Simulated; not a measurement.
Li16TeS7 (cell with a defect)

Input file:

```
crystal:
  lattice:
    - [0.0, 5.6703356858, 5.6703356858]
    - [5.6703356858, 0.0, 5.6703356858]
    - [5.6703356858, 5.6703356858, 0.0]
  atoms:
    - { symbol: Li, position: [0.375, 0.375, 0.375] }
    - { symbol: Li, position: [0.375, 0.375, 0.875] }
    - { symbol: Li, position: [0.375, 0.875, 0.375] }
    - { symbol: Li, position: [0.375, 0.875, 0.875] }
    - { symbol: Li, position: [0.875, 0.375, 0.375] }
    - { symbol: Li, position: [0.875, 0.375, 0.875] }
    - { symbol: Li, position: [0.875, 0.875, 0.375] }
    - { symbol: Li, position: [0.875, 0.875, 0.875] }
    - { symbol: Li, position: [0.125, 0.125, 0.125] }
    - { symbol: Li, position: [0.125, 0.125, 0.625] }
    - { symbol: Li, position: [0.125, 0.625, 0.125] }
    - { symbol: Li, position: [0.125, 0.625, 0.625] }
    - { symbol: Li, position: [0.625, 0.125, 0.125] }
    - { symbol: Li, position: [0.625, 0.125, 0.625] }
    - { symbol: Li, position: [0.625, 0.625, 0.125] }
    - { symbol: Li, position: [0.625, 0.625, 0.625] }
    - { symbol: Te, position: [0.0, 0.0, 0.0] }
    - { symbol: S, position: [0.0, 0.0, 0.5] }
    - { symbol: S, position: [0.0, 0.5, 0.0] }
    - { symbol: S, position: [0.0, 0.5, 0.5] }
    - { symbol: S, position: [0.5, 0.0, 0.0] }
    - { symbol: S, position: [0.5, 0.0, 0.5] }
    - { symbol: S, position: [0.5, 0.5, 0.0] }
    - { symbol: S, position: [0.5, 0.5, 0.5] }
kpoints:
  mp_grid: { grid: [3, 3, 3] }
scf:
  occupations: { method: fermi_dirac, width: 0.01 }
hamiltonian:
  xc: pbe
  pseudopotentials: { kind: paw }
output:
  forces: true
  stress: true
  populations: true
  efg:
    quadrupole_moments_barn: { Li: -0.0401, S: -0.0694 }
    contact_densities: true
  write_density: true
  write_potential: true
  elf: true
  volumetric_format: npy
```

Launched as:

```sh
dft run input.yaml --threads 1 --pin off --max-ram 2560MiB --backend cpu --events-out ev --progress --plain --runs-dir out
```

Not relaxed (largest force 1.0 eV/Å); computed pressure about 4 GPa in this cell.

The calculation used DFT, PBE, plane-wave PAW, default files, scalar-relativistic.

Core electrons are frozen (PAW), and the valence fields are smoothed inside the atomic spheres.

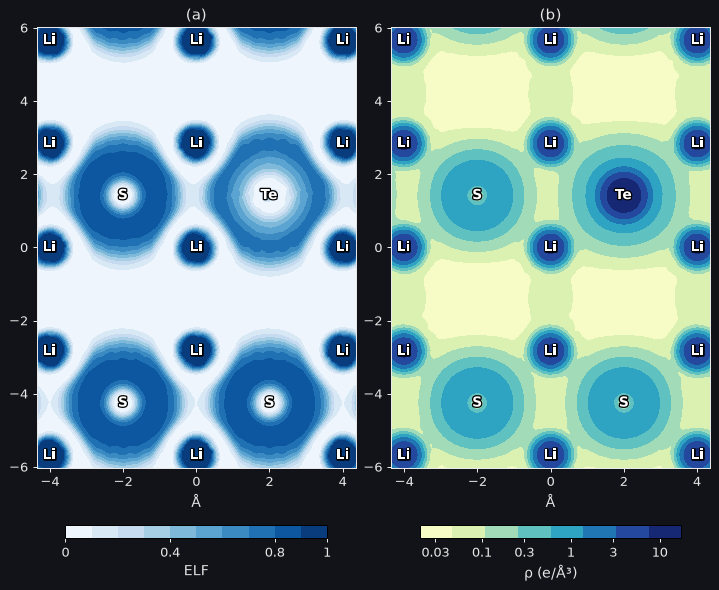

Figure 1. (a) ELF; (b) valence pseudo-density on the (11̄0) plane of the calculation cell.

Q: Interpret the plot.

A: The section cuts through Li, Te and S sites.
Li–S (2.46 Å): the density is about 0.3 e/Å³ at the midpoint; the ELF peaks at about 0.85 in the valence shell of S, 0.9 Å from its nucleus, and falls to about 0.05 next to Li (an ionic contact with no shared pair).
Li–Te (2.46 Å): the density is about 0.4 e/Å³ at the midpoint; the ELF peaks at about 0.75 in the valence shell of Te, 1.3 Å from its nucleus, and is about 0.75 at the midpoint.
Between the atoms the lowest density in this plane is 0.01 e/Å³.
The features right at Li lie inside the PAW spheres, where the map follows smoothed inner orbitals and isn't to be read closely.

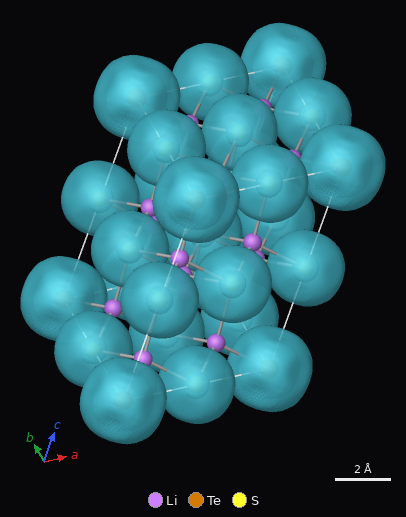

Figure 2. Isosurface of the ELF at 0.65 (cyan), seen at an oblique angle. Core shells and regions of very low density are left out. Sticks mark near contacts.

Q: Where are the electrons localised?

A: At this value the surface marks out seven regions wrapped around S (the valence shell of each) and one region wrapped around Te (its valence shell), counted in one cell of 24 atoms. Any copies at cell faces, edges or corners count once.

Q: Metal or insulator at this level of theory?

A: It is gapped, with a Kohn–Sham gap of 3.0 eV at the computed k-points (the band edges may lie off the mesh, which would make the gap smaller).

Run time: the run behind this (24 atoms in its input) took 18 s of wall time on one thread of Arm Neoverse V1. The host was shared with other jobs. The program was a development build.
